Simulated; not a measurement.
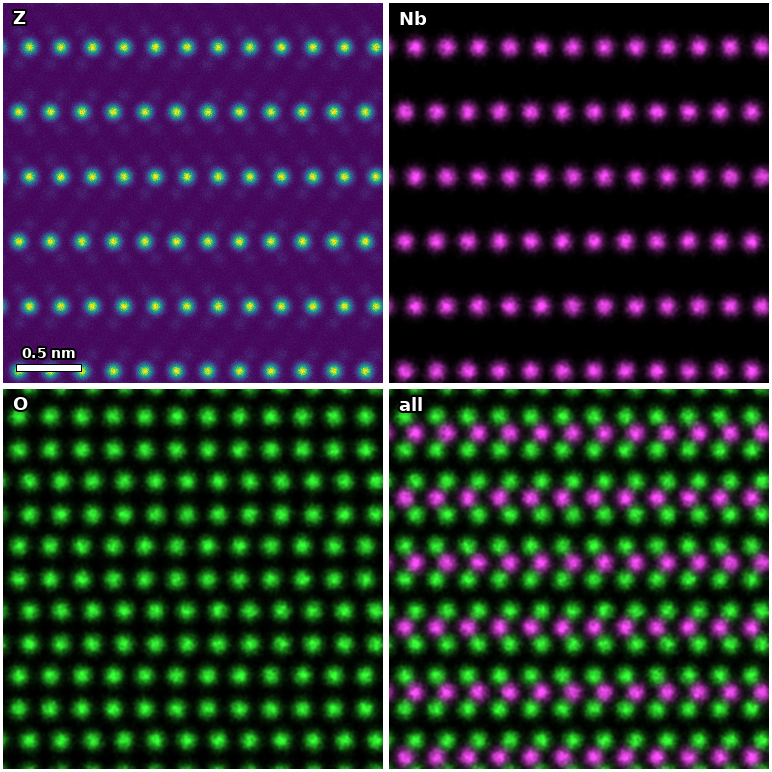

A crystal along [100]. Panel Z: The image is simulated as a sum over atoms of Z^1.7, blurred by a 0.88 Å probe (no channelling). Shot noise was added. The other panels are simulated element maps (the number of atoms of one element along the beam, blurred by 1.1 Å, with counting noise; each on its own scale, no channelling); the last overlays them.

**Describe the distribution of the elements over the columns.**

The projected cell (2.49 × 10.23 Å, 90°) holds 8 columns: 4 of O, 2 of Li and 2 of Nb. No column is shared by two of the mapped elements. The brightest columns of the Z-contrast image hold Nb.

The crystal is LiNbO₂ (P6_3/mmc, No. 194); Li is too light to map. Structure used: the end point of a relaxation (final pressure about 5 GPa) with the program, DFT, PAW plane waves, pbesol.

Timing: the run behind this (8 atoms in its input) took 45 s of wall time on 2 threads of Arm Neoverse V1. The host was shared, so the time is rough. The program was a development build.
